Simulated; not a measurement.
System: Mo$_{3}$Os, space group Pm-3n, 8 atoms in the cell, a database entry, rescaled.

```
Os Mo
1.0
     4.96786    0.00000    0.00000
     0.00000    4.96786    0.00000
     0.00000    0.00000    4.96786
Os Mo
2 6
Cartesian
  0.0000 0.0000 0.0000
  2.4839 2.4839 2.4839
  1.2420 0.0000 2.4839
  2.4839 3.7259 0.0000
  3.7259 0.0000 2.4839
  2.4839 1.2420 0.0000
  0.0000 2.4839 3.7259
  0.0000 2.4839 1.2420
```

Method: DFT with r2SCAN, PAW plane waves, no spin polarisation, 5×5×5 k mesh, 500 eV cutoff, Methfessel-Paxton smearing of 0.21 eV.

What does the calculation give for the electronic structure? The path is Γ–X–M–Γ–R–X.

A metal: 4 bands cross the Fermi level along this path. Bands cross the Fermi level on every line of the path. At X the nearest levels lie 0.06 eV below and 0.17 eV above the Fermi level.

Spin-orbit coupling is left out, which matters for Os.

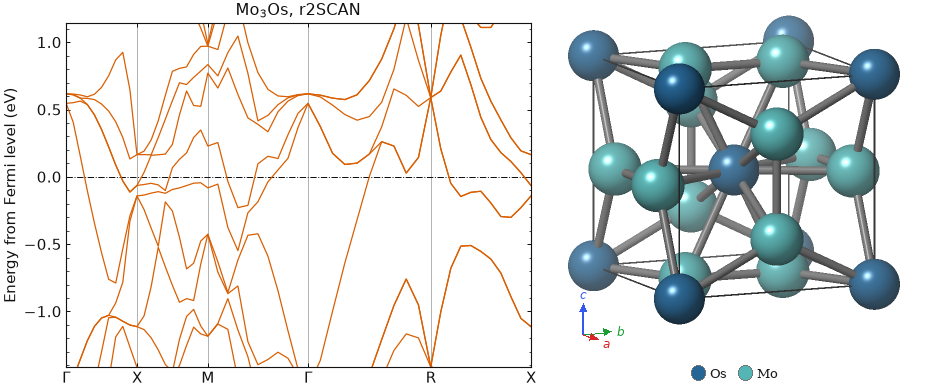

Band structure, beside the structure. Energies are counted from the Fermi level.

The run behind this (8 atoms in its input) took 57 s of wall time on one thread (processor not recorded). The program was a development build.
